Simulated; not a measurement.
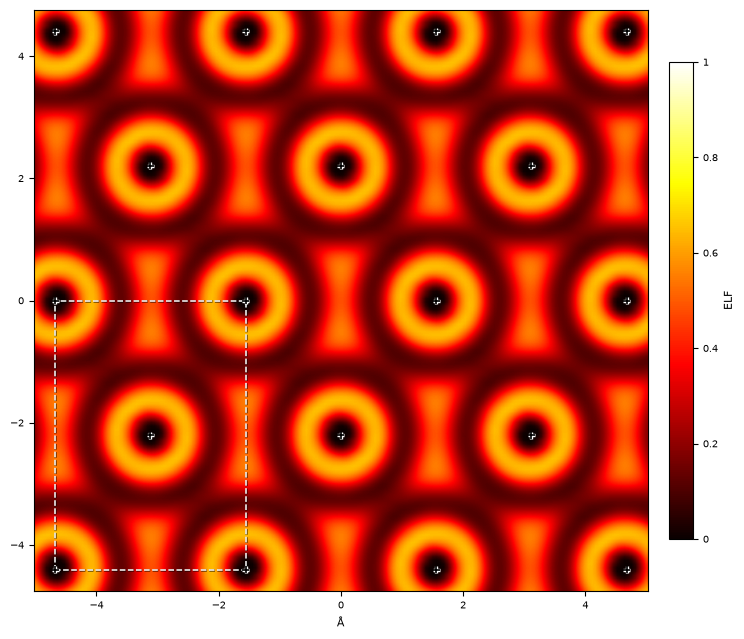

The ELF on a plane through atoms (crosses mark nuclei in the plane).

Method: DFT r2SCAN, scalar-relativistic, plane waves, PAW.

Candidates:
A. SnO$_{2}$, a = 4.73 Å, b = 5.74 Å, c = 5.24 Å, α = 90.00°, β = 90.00°, γ = 90.00°. Space group Pbcn; a cell that goes back to a database of computed crystals (as listed there, or changed since), not necessarily the ambient phase.
B. Ti, a = 3.12 Å, b = 3.12 Å, c = 3.12 Å, α = 90.00°, β = 90.00°, γ = 90.00°. Space group Im-3m; changed on purpose from its base cell (strain -0.050 along x and y, -0.050 along z, atoms carried along); computed pressure about 17 GPa in this cell; computed without spin polarisation.
C. WS, a = 3.12 Å, b = 3.12 Å, c = 6.69 Å, α = 90.00°, β = 90.00°, γ = 120.00°. Space group P6₃/mmc; started from the nickel arsenide prototype, which need not be the ambient phase; computed pressure about 5 GPa in this cell.

Which system is this?

Answer. Candidate B: Ti on the (011̄) plane of the conventional cell, which holds Ti. Ti–Ti (2.70 Å): the ELF is about 0.15 at the midpoint (no shared electron pair shows on this line).

Wall times: r2SCAN single point (2 runs), 14 to 68 s each on one thread of Intel Xeon at 2.5 GHz (Skylake/Cascade Lake); r2SCAN cell relaxation (12 atoms), 2.9 min on 2 threads of Intel Xeon Platinum 8259CL (Skylake/Cascade Lake). Each time covers all that its run computed. The hosts were shared, so the times are rough. The program was a development build.
